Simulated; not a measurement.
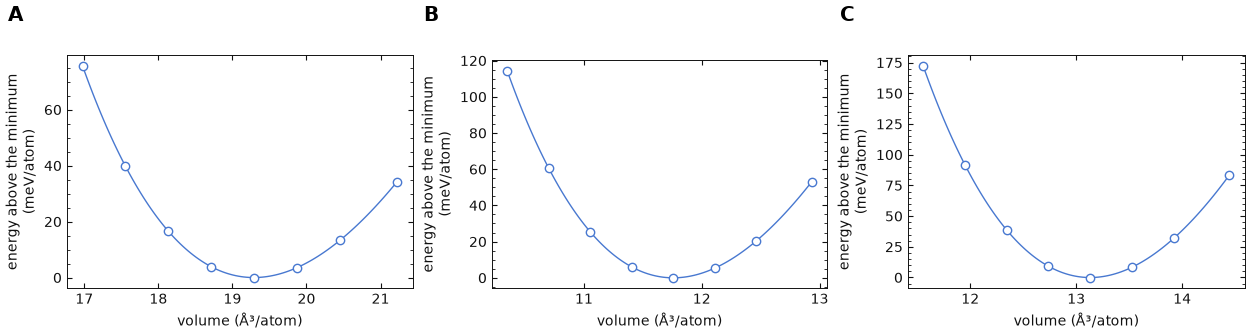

Each panel shows the energy above the minimum against volume for one of these solids: GaN, P6_3mc (No. 186); Ge, I4_1/amd (No. 141); TaN, P6_3mc (No. 186).

Method: third-order Birch-Murnaghan fit to density functional energies at scaled volumes of the given relaxed cell, shape and atoms relaxed at each volume (as far as symmetry leaves them free); energies count from the fitted minimum; plane waves with PAW datasets, Γ-centred k mesh. Level: PBE, no spin polarisation.

### Which panel belongs to which solid?

A is Ge (energy above the minimum from 0.0 meV/atom to 75.6 meV/atom, V0 19.29 Å³/atom, B0 68.1 GPa); B is GaN (energy above the minimum from 0.0 meV/atom to 114.5 meV/atom, V0 11.76 Å³/atom, B0 172 GPa); C is TaN (energy above the minimum from −0.1 meV/atom to 172.2 meV/atom, V0 13.13 Å³/atom, B0 237 GPa).

Run times: 24 of the runs behind this (inputs of 2 to 4 atoms) took 3.9 to 92 s of wall time each (median 11 s), on 1 to 4 threads of various AMD EPYC and Arm Neoverse processors. The hosts were shared with other jobs. The program was a development build.
